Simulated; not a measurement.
Consider Nb6HN6 (slab).

```
CELL_PARAMETERS angstrom
6.20116 0.00000 0.00000
-3.10058 5.37036 0.00000
0.00000 0.00000 24.47323
ATOMIC_POSITIONS crystal
Nb 0.16667 0.33333 0.32689
Nb 0.16667 0.83333 0.32689
Nb 0.66667 0.33333 0.32689
Nb 0.66667 0.83333 0.32689
N 0.33333 0.16667 0.37861
N 0.33333 0.66667 0.37861
N 0.83333 0.16667 0.37861
N 0.83333 0.66667 0.37861
Nb 0.50000 0.50000 0.43033
Nb 0.50000 0.00000 0.43033
Nb 0.00000 0.50000 0.43033
Nb 0.00000 0.00000 0.43033
N 0.68162 0.33760 0.48103
N 0.66274 0.83323 0.48208
N 0.15695 0.34423 0.48117
N 0.15899 0.81400 0.48097
Nb 0.80956 0.65626 0.54054
Nb 0.81502 0.15476 0.54343
Nb 0.31263 0.65742 0.54602
Nb 0.32448 0.16365 0.52542
N 0.98605 0.49397 0.57866
N 0.98806 0.99279 0.57367
N 0.48964 0.49999 0.57651
N 0.48990 0.99173 0.57655
H 0.15641 0.86243 0.69693
H 0.14974 0.92441 0.67107
```

Relaxed with some atoms or directions held in place (force components of up to 1.5 eV/Å remain).

All numbers below come from DFT PBE+D3(BJ), scalar-relativistic, plane waves, PAW.

**Predict the valence pseudo-density and electron localisation function between the atoms.**

H–H (0.75 Å): ρ at the midpoint is about 1.8 e/Å³; the ELF peaks at about 1 between the atoms.
Nb–N (1.95 Å): ρ is about 1.1 e/Å³ halfway; the ELF peaks at about 0.80 in the valence shell of N, 0.6 Å from its nucleus, and drops to about 0.35 between the two atoms.

**Does the calculation give a band gap?**

It is gapless in this calculation (a metal or semimetal).

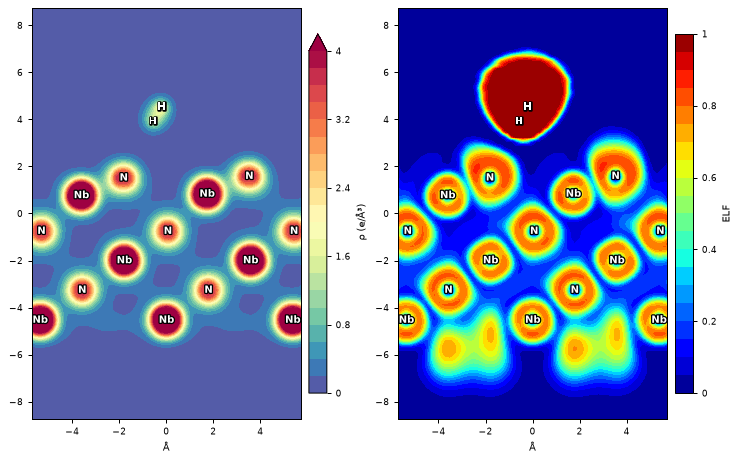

Computed valence pseudo-density and electron localisation function on the (110) plane of the calculation cell, a cut from vacuum to vacuum, in this order. 

In a PAW calculation such maps are meaningful between the atoms, not at the nuclei.

The PBE+D3(BJ) relaxation behind this (26 atoms in its input) needed 18 min on 4 threads of Arm Neoverse V1, with a peak memory of 2.7 GiB. The command was `dft run input.yaml --threads 4 --pin off --max-ram 10240MiB --backend cpu --events-out ev --progress --plain --runs-dir out`. The host was shared, so the time is rough. The program was a development build.
